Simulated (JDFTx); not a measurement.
# MnAs: geometry relaxation (part 2 of 4)

The same run, continued: MnAs (P6₃/mmc, 4 atoms in the cell); Kohn-Sham DFT of a periodic cell, PBE, PseudoDojo-SR-PBE-0.5-standard, spin-polarised (JDFTx 1.7.0 (patched build)); cutoff 1306.15 eV, 2×2×1 k-mesh, fermi-dirac of 0.05 eV, collinear spins. The structure derives from an entry of the Crystallography Open Database. The settings are looser than a standard set-up, so the numbers are not reference values.

Geometry of the input (Å; fractional positions):
```
3.7100  0.0000  0.0000
-1.8550  3.2130  0.0000
0.0000  0.0000  5.6910
As 0.6667  0.3333  0.7500
As 0.3333  0.6667  0.2500
Mn 0.0000  0.0000  0.5000
Mn 0.0000  0.0000  0.0000
```

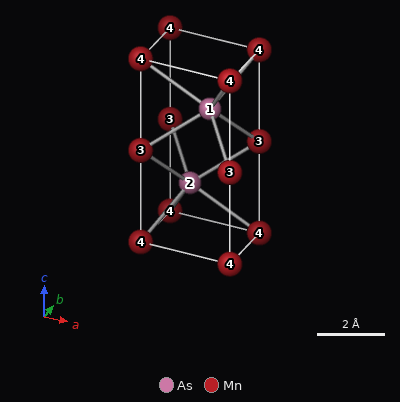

*The structure as given in the input (ball-and-stick view of the cell of the calculation, seen slightly off an axis; atoms are numbered from 1 in the order of the input). An atom can appear more than once, as a periodic image.*

Output, continued
```
# Forces in Cartesian coordinates:
force As   0.000000000000000  -0.000000000000000   0.000000000000000 1
force As  -0.000000000000000   0.000000000000000   0.000000000000000 1
force Mn   0.000000000000000   0.000000000000000  -0.000000000000000 1
force Mn  -0.000000000000000   0.000000000000000  -0.000000000000000 1

# Energy components:
   Eewald =     -261.9995841412654158
       EH =      115.4601381195482617
     Eloc =     -329.3758522756318712
      Enl =     -119.3841030408713380
      Exc =      -84.2457216803984181
 Exc_core =       30.2852852740103167
       KE =      249.5276008438087274
-------------------------------------
     Etot =     -399.7322369007997622
       TS =        0.0004372437562535
-------------------------------------
        F =     -399.7326741445560288

LatticeMinimize: Iter:   1  F: -399.732674144556029  |grad|_K:  2.232e-02  alpha:  3.000e+00  linmin: -9.972e-01

#--- Lowdin population analysis ---
# oxidation-state As -0.551 -0.551
# magnetic-moments As -0.182 -0.182
# oxidation-state Mn +0.692 +0.692
# magnetic-moments Mn +3.460 +3.460

-------- Electronic minimization -----------
Will mix electronic density at each iteration.
	FillingsUpdate:  mu: +0.509021435  nElectrons: 60.000000  magneticMoment: [ Abs: 6.93609  Tot: +6.23182 ]
	FillingsUpdate:  mu: +0.535615335  nElectrons: 60.000000  magneticMoment: [ Abs: 7.22213  Tot: +6.50961 ]
SCF: Cycle:  0   F: -399.736659942213123   dF: -4.089e-03   |Residual|: 4.364e-02   |deigs|: 1.514e-03
	FillingsUpdate:  mu: +0.534078516  nElectrons: 60.000000  magneticMoment: [ Abs: 7.09914  Tot: +6.45579 ]
SCF: Cycle:  1   F: -399.736811643564181   dF: -1.517e-04   |Residual|: 1.910e-02   |deigs|: 3.402e-03
	FillingsUpdate:  mu: +0.536089025  nElectrons: 60.000000  magneticMoment: [ Abs: 7.04832  Tot: +6.42758 ]
SCF: Cycle:  2   F: -399.736981866967028   dF: -1.702e-04   |Residual|: 1.908e-02   |deigs|: 2.950e-03
	FillingsUpdate:  mu: +0.535044885  nElectrons: 60.000000  magneticMoment: [ Abs: 6.97492  Tot: +6.38164 ]
SCF: Cycle:  3   F: -399.737172785991504   dF: -1.909e-04   |Residual|: 4.530e-03   |deigs|: 2.467e-03
	FillingsUpdate:  mu: +0.535388778  nElectrons: 60.000000  magneticMoment: [ Abs: 6.97478  Tot: +6.36679 ]
SCF: Cycle:  4   F: -399.737198932241370   dF: -2.615e-05   |Residual|: 1.021e-03   |deigs|: 6.701e-04
	FillingsUpdate:  mu: +0.535383916  nElectrons: 60.000000  magneticMoment: [ Abs: 6.98254  Tot: +6.36473 ]
SCF: Cycle:  5   F: -399.737199315007786   dF: -3.828e-07   |Residual|: 4.296e-04   |deigs|: 2.925e-04
	FillingsUpdate:  mu: +0.535378478  nElectrons: 60.000000  magneticMoment: [ Abs: 6.98481  Tot: +6.36483 ]
SCF: Cycle:  6   F: -399.737199420952379   dF: -1.059e-07   |Residual|: 2.071e-04   |deigs|: 2.658e-04
	FillingsUpdate:  mu: +0.535379324  nElectrons: 60.000000  magneticMoment: [ Abs: 6.98512  Tot: +6.36458 ]
SCF: Cycle:  7   F: -399.737199458336647   dF: -3.738e-08   |Residual|: 7.300e-05   |deigs|: 1.691e-04
	FillingsUpdate:  mu: +0.535383139  nElectrons: 60.000000  magneticMoment: [ Abs: 6.98493  Tot: +6.36436 ]
SCF: Cycle:  8   F: -399.737199473773103   dF: -1.544e-08   |Residual|: 3.900e-05   |deigs|: 7.521e-05
	FillingsUpdate:  mu: +0.535385120  nElectrons: 60.000000  magneticMoment: [ Abs: 6.98492  Tot: +6.36429 ]
SCF: Cycle:  9   F: -399.737199478491789   dF: -4.719e-09   |Residual|: 1.580e-05   |deigs|: 4.701e-05
	FillingsUpdate:  mu: +0.535385336  nElectrons: 60.000000  magneticMoment: [ Abs: 6.98497  Tot: +6.36433 ]
SCF: Cycle: 10   F: -399.737199480795539   dF: -2.304e-09   |Residual|: 1.675e-05   |deigs|: 5.008e-05
	FillingsUpdate:  mu: +0.535385960  nElectrons: 60.000000  magneticMoment: [ Abs: 6.98503  Tot: +6.36437 ]
SCF: Cycle: 11   F: -399.737199481390576   dF: -5.950e-10   |Residual|: 4.368e-06   |deigs|: 2.709e-05
	FillingsUpdate:  mu: +0.535386269  nElectrons: 60.000000  magneticMoment: [ Abs: 6.98504  Tot: +6.36437 ]
SCF: Cycle: 12   F: -399.737199481713560   dF: -3.230e-10   |Residual|: 3.778e-06   |deigs|: 1.932e-05
SCF: Converged (|Delta E|<1.000000e-09 for 2 iters).

Setting wave functions to eigenvectors of Hamiltonian
# Lattice vectors:
R =
[      7.01527     -3.50763            0  ]
[            0       6.0754            0  ]
[            0            0      10.1682  ]
unit cell volume = 433.374

# Strain tensor in Cartesian coordinates:
[   0.00062498            0            0  ]
[            0   0.00062498            0  ]
[            0            0   -0.0545104  ]

# Stress tensor in Cartesian coordinates [Eh/a0^3]:
[ -9.29779e-05            0            0  ]
[            0 -9.29779e-05            0  ]
[            0            0  8.15166e-05  ]

# Ionic positions in cartesian coordinates:
ion As   3.507632791202935   2.025132736206334   7.626151931369410 1
ion As  -0.000000000025016   4.050265472412669   2.542050643789803 1
ion Mn  -0.000000000025016   0.000000000000000   5.084101287579606 1
ion Mn  -0.000000000025016   0.000000000000000  -0.000000000000000 1

# Forces in Cartesian coordinates:
force As  -0.000000000000000   0.000000000000000   0.000000000000000 1
force As   0.000000000000000  -0.000000000000000  -0.000000000000000 1
force Mn   0.000000000000000   0.000000000000000   0.000000000000000 1
force Mn  -0.000000000000000   0.000000000000000  -0.000000000000000 1

# Energy components:
   Eewald =     -265.5037311820761943
       EH =      113.5056808492527267
     Eloc =     -323.9610355109414286
      Enl =     -119.3013061767393310
      Exc =      -84.2850629051918787
 Exc_core =       30.2852845554230363
       KE =      249.5238632600241431
-------------------------------------
     Etot =     -399.7363071102490153
       TS =        0.0008923714645383
-------------------------------------
        F =     -399.7371994817135601

LatticeMinimize: Iter:   2  F: -399.737199481713560  |grad|_K:  8.699e-03  alpha:  1.000e+00  linmin: -5.536e-01

#--- Lowdin population analysis ---
# oxidation-state As -0.533 -0.533
# magnetic-moments As -0.155 -0.155
# oxidation-state Mn +0.672 +0.672
# magnetic-moments Mn +3.355 +3.355

-------- Electronic minimization -----------
Will mix electronic density at each iteration.
	FillingsUpdate:  mu: +0.535386269  nElectrons: 60.000000  magneticMoment: [ Abs: 7.07475  Tot: +6.44610 ]
	FillingsUpdate:  mu: +0.525300045  nElectrons: 60.000000  magneticMoment: [ Abs: 6.99116  Tot: +6.36437 ]
SCF: Cycle:  0   F: -399.738033778304612   dF: -9.998e-04   |Residual|: 1.592e-02   |deigs|: 2.982e-04
	FillingsUpdate:  mu: +0.525836746  nElectrons: 60.000000  magneticMoment: [ Abs: 6.97714  Tot: +6.36437 ]
SCF: Cycle:  1   F: -399.738008981361986   dF: +2.480e-05   |Residual|: 1.254e-02   |deigs|: 4.042e-04
	FillingsUpdate:  mu: +0.525362660  nElectrons: 60.000000  magneticMoment: [ Abs: 6.95580  Tot: +6.36044 ]
[... 9 further cycles ...]
SCF: Cycle: 11   F: -399.738077468245592   dF: -5.709e-10   |Residual|: 3.928e-06   |deigs|: 2.092e-07
	FillingsUpdate:  mu: +0.525737095  nElectrons: 60.000000  magneticMoment: [ Abs: 6.93318  Tot: +6.35770 ]
SCF: Cycle: 12   F: -399.738077468409301   dF: -1.637e-10   |Residual|: 2.922e-06   |deigs|: 3.703e-07
SCF: Converged (|Delta E|<1.000000e-09 for 2 iters).

Setting wave functions to eigenvectors of Hamiltonian
# Lattice vectors:
R =
[      7.09518     -3.54759            0  ]
[            0       6.1446            0  ]
[            0            0      10.0681  ]
unit cell volume = 438.94

# Strain tensor in Cartesian coordinates:
[    0.0120234            0            0  ]
[            0    0.0120234            0  ]
[            0            0   -0.0638187  ]

# Stress tensor in Cartesian coordinates [Eh/a0^3]:
[ -1.38687e-05            0            0  ]
[            0 -1.38687e-05            0  ]
[            0            0  8.68706e-05  ]

# Ionic positions in cartesian coordinates:
ion As   3.547589202725016   2.048201581153685   7.551073191017339 1
ion As  -0.000000000025301   4.096403162307370   2.517024397005780 1
ion Mn  -0.000000000025301   0.000000000000000   5.034048794011559 1
ion Mn  -0.000000000025301   0.000000000000000  -0.000000000000000 1

# Forces in Cartesian coordinates:
force As  -0.000000000000000  -0.000000000000000  -0.000000000000000 1
force As  -0.000000000000000  -0.000000000000000  -0.000000000000000 1
force Mn  -0.000000000000000  -0.000000000000000   0.000000000000000 1
force Mn   0.000000000000000   0.000000000000000   0.000000000000000 1

# Energy components:
   Eewald =     -264.2256392185108211
       EH =      114.2479555299586167
     Eloc =     -325.9331034511139364
      Enl =     -119.2710464405283375
      Exc =      -84.2589199153232897
 Exc_core =       30.2852836949551154
       KE =      249.4185748055124634
-------------------------------------
     Etot =     -399.7368949950503065
       TS =        0.0011824733589727
-------------------------------------
        F =     -399.7380774684093012

LatticeMinimize: Iter:   3  F: -399.738077468409301  |grad|_K:  5.072e-03  alpha:  1.000e+00  linmin: -6.966e-01

#--- Lowdin population analysis ---
# oxidation-state As -0.549 -0.549
# magnetic-moments As -0.143 -0.143
# oxidation-state Mn +0.688 +0.688
# magnetic-moments Mn +3.336 +3.336

-------- Electronic minimization -----------
Will mix electronic density at each iteration.
	FillingsUpdate:  mu: +0.525737095  nElectrons: 60.000000  magneticMoment: [ Abs: 6.87841  Tot: +6.30747 ]
	FillingsUpdate:  mu: +0.530499162  nElectrons: 60.000000  magneticMoment: [ Abs: 6.93004  Tot: +6.35769 ]
SCF: Cycle:  0   F: -399.738026423467886   dF: -1.137e-04   |Residual|: 3.071e-02   |deigs|: 1.275e-04
	FillingsUpdate:  mu: +0.529223058  nElectrons: 60.000000  magneticMoment: [ Abs: 6.85932  Tot: +6.34056 ]
SCF: Cycle:  1   F: -399.737367050770388   dF: +6.594e-04   |Residual|: 2.687e-02   |deigs|: 3.115e-03
	FillingsUpdate:  mu: +0.530428736  nElectrons: 60.000000  magneticMoment: [ Abs: 6.82870  Tot: +6.31231 ]
[... 9 further cycles ...]
SCF: Cycle: 11   F: -399.738460198056600   dF: -5.343e-10   |Residual|: 7.771e-06   |deigs|: 7.095e-07
	FillingsUpdate:  mu: +0.530084478  nElectrons: 60.000000  magneticMoment: [ Abs: 6.77972  Tot: +6.29659 ]
SCF: Cycle: 12   F: -399.738460198207918   dF: -1.513e-10   |Residual|: 1.620e-06   |deigs|: 3.711e-07
SCF: Converged (|Delta E|<1.000000e-09 for 2 iters).

Setting wave functions to eigenvectors of Hamiltonian
# Lattice vectors:
R =
[      7.10969     -3.55485            0  ]
[            0      6.15717            0  ]
[            0            0      9.94783  ]
unit cell volume = 435.473

# Strain tensor in Cartesian coordinates:
[    0.0140935            0            0  ]
[            0    0.0140935            0  ]
[            0            0   -0.0750014  ]

# Stress tensor in Cartesian coordinates [Eh/a0^3]:
[ -1.92193e-05            0            0  ]
[            0 -1.92193e-05            0  ]
[            0            0  3.99939e-05  ]

# Ionic positions in cartesian coordinates:
ion As   3.554846030453447   2.052391312596013   7.460875826624762 1
ion As  -0.000000000025352   4.104782625192025   2.486958608874920 1
ion Mn  -0.000000000025352   0.000000000000000   4.973917217749841 1
ion Mn  -0.000000000025352   0.000000000000000   0.000000000000000 1

# Forces in Cartesian coordinates:
force As   0.000000000000000  -0.000000000000000   0.000000000000000 1
force As  -0.000000000000000  -0.000000000000000   0.000000000000000 1
force Mn   0.000000000000000   0.000000000000000   0.000000000000000 1
force Mn   0.000000000000000   0.000000000000000   0.000000000000000 1

# Energy components:
   Eewald =     -264.8235001938763844
       EH =      113.9051928649902976
     Eloc =     -324.9838634775255173
      Enl =     -119.2338089618272079
      Exc =      -84.2572744874943709
 Exc_core =       30.2852842510456064
       KE =      249.3707521874386543
-------------------------------------
     Etot =     -399.7372178172489043
       TS =        0.0012423809590137
-------------------------------------
        F =     -399.7384601982079175

LatticeMinimize: Iter:   4  F: -399.738460198207918  |grad|_K:  2.732e-03  alpha:  1.000e+00  linmin: -9.361e-01

#--- Lowdin population analysis ---
# oxidation-state As -0.549 -0.549
# magnetic-moments As -0.116 -0.116
# oxidation-state Mn +0.689 +0.689
# magnetic-moments Mn +3.275 +3.275

-------- Electronic minimization -----------
Will mix electronic density at each iteration.
	FillingsUpdate:  mu: +0.530084478  nElectrons: 60.000000  magneticMoment: [ Abs: 6.77966  Tot: +6.29654 ]
	FillingsUpdate:  mu: +0.528791031  nElectrons: 60.000000  magneticMoment: [ Abs: 6.78090  Tot: +6.29659 ]
SCF: Cycle:  0   F: -399.738535363149253   dF: -3.326e-04   |Residual|: 9.519e-03   |deigs|: 1.033e-04
	FillingsUpdate:  mu: +0.528676705  nElectrons: 60.000000  magneticMoment: [ Abs: 6.77981  Tot: +6.32040 ]
SCF: Cycle:  1   F: -399.738542090202770   dF: -6.727e-06   |Residual|: 3.920e-03   |deigs|: 5.715e-04
	FillingsUpdate:  mu: +0.528780012  nElectrons: 60.000000  magneticMoment: [ Abs: 6.77358  Tot: +6.32767 ]
[... 8 further cycles ...]
SCF: Cycle: 10   F: -399.738560693836178   dF: -2.719e-10   |Residual|: 3.034e-06   |deigs|: 2.804e-07
	FillingsUpdate:  mu: +0.528714149  nElectrons: 60.000000  magneticMoment: [ Abs: 6.77000  Tot: +6.35506 ]
SCF: Cycle: 11   F: -399.738560693982038   dF: -1.459e-10   |Residual|: 1.684e-06   |deigs|: 1.185e-07
SCF: Converged (|Delta E|<1.000000e-09 for 2 iters).

Setting wave functions to eigenvectors of Hamiltonian
# Lattice vectors:
R =
[      7.14187     -3.57093            0  ]
[            0      6.18504            0  ]
[            0            0      9.85833  ]
unit cell volume = 435.469

# Strain tensor in Cartesian coordinates:
[    0.0186827            0            0  ]
[            0    0.0186827            0  ]
[            0            0   -0.0833242  ]

# Stress tensor in Cartesian coordinates [Eh/a0^3]:
[ -4.24224e-06            0            0  ]
[            0 -4.24224e-06            0  ]
[            0            0 -1.55384e-05  ]

# Ionic positions in cartesian coordinates:
ion As   3.570932949117115   2.061679099416591   7.393745252576943 1
ion As  -0.000000000025467   4.123358198833182   2.464581750858981 1
ion Mn  -0.000000000025467   0.000000000000000   4.929163501717961 1
ion Mn  -0.000000000025467   0.000000000000000   0.000000000000000 1

# Forces in Cartesian coordinates:
force As   0.000000000000000  -0.000000000000000   0.000000000000000 1
force As   0.000000000000000  -0.000000000000000   0.000000000000000 1
force Mn   0.000000000000000   0.000000000000000  -0.000000000000000 1
force Mn   0.000000000000000   0.000000000000000   0.000000000000000 1

# Energy components:
   Eewald =     -264.7251915335799595
       EH =      113.9807898838268301
     Eloc =     -325.1472605293624838
      Enl =     -119.2106418249307325
      Exc =      -84.2553767405969865
 Exc_core =       30.2852841597938998
       KE =      249.3349678239115690
-------------------------------------
     Etot =     -399.7374287609377461
       TS =        0.0011319330442668
-------------------------------------
        F =     -399.7385606939820377

LatticeMinimize: Iter:   5  F: -399.738560693982038  |grad|_K:  9.411e-04  alpha:  1.000e+00  linmin:  5.514e-01

#--- Lowdin population analysis ---
# oxidation-state As -0.556 -0.556
# magnetic-moments As -0.093 -0.093
# oxidation-state Mn +0.697 +0.697
# magnetic-moments Mn +3.278 +3.278

-------- Electronic minimization -----------
Will mix electronic density at each iteration.
	FillingsUpdate:  mu: +0.528714149  nElectrons: 60.000000  magneticMoment: [ Abs: 6.79764  Tot: +6.38100 ]
	FillingsUpdate:  mu: +0.526067810  nElectrons: 60.000000  magneticMoment: [ Abs: 6.77124  Tot: +6.35507 ]
SCF: Cycle:  0   F: -399.738551191446959   dF: -1.241e-05   |Residual|: 3.002e-03   |deigs|: 4.802e-06
	FillingsUpdate:  mu: +0.526196989  nElectrons: 60.000000  magneticMoment: [ Abs: 6.77736  Tot: +6.35428 ]
SCF: Cycle:  1   F: -399.738544094085285   dF: +7.097e-06   |Residual|: 3.489e-03   |deigs|: 4.861e-04
	FillingsUpdate:  mu: +0.526129250  nElectrons: 60.000000  magneticMoment: [ Abs: 6.78115  Tot: +6.35820 ]
[... 6 further cycles ...]
SCF: Cycle:  8   F: -399.738561773212666   dF: -6.926e-10   |Residual|: 6.116e-06   |deigs|: 6.869e-07
	FillingsUpdate:  mu: +0.526130363  nElectrons: 60.000000  magneticMoment: [ Abs: 6.78617  Tot: +6.36300 ]
SCF: Cycle:  9   F: -399.738561773586866   dF: -3.742e-10   |Residual|: 2.165e-06   |deigs|: 6.900e-07
SCF: Converged (|Delta E|<1.000000e-09 for 2 iters).

Setting wave functions to eigenvectors of Hamiltonian
# Lattice vectors:
R =
[      7.14705     -3.57353            0  ]
[            0      6.18953            0  ]
[            0            0      9.88421  ]
unit cell volume = 437.246

# Strain tensor in Cartesian coordinates:
[    0.0194221            0            0  ]
[            0    0.0194221            0  ]
[            0            0   -0.0809177  ]

# Stress tensor in Cartesian coordinates [Eh/a0^3]:
[  7.57544e-06            0            0  ]
[            0  7.57544e-06            0  ]
[            0            0  1.14631e-05  ]

# Ionic positions in cartesian coordinates:
ion As   3.573525012006912   2.063175627623719   7.413155370987980 1
ion As  -0.000000000025486   4.126351255247439   2.471051790329326 1
ion Mn  -0.000000000025486   0.000000000000000   4.942103580658652 1
ion Mn  -0.000000000025486   0.000000000000000  -0.000000000000000 1
```

Command: `jdftx -c 1 -i MnAs.in -o MnAs.out`.
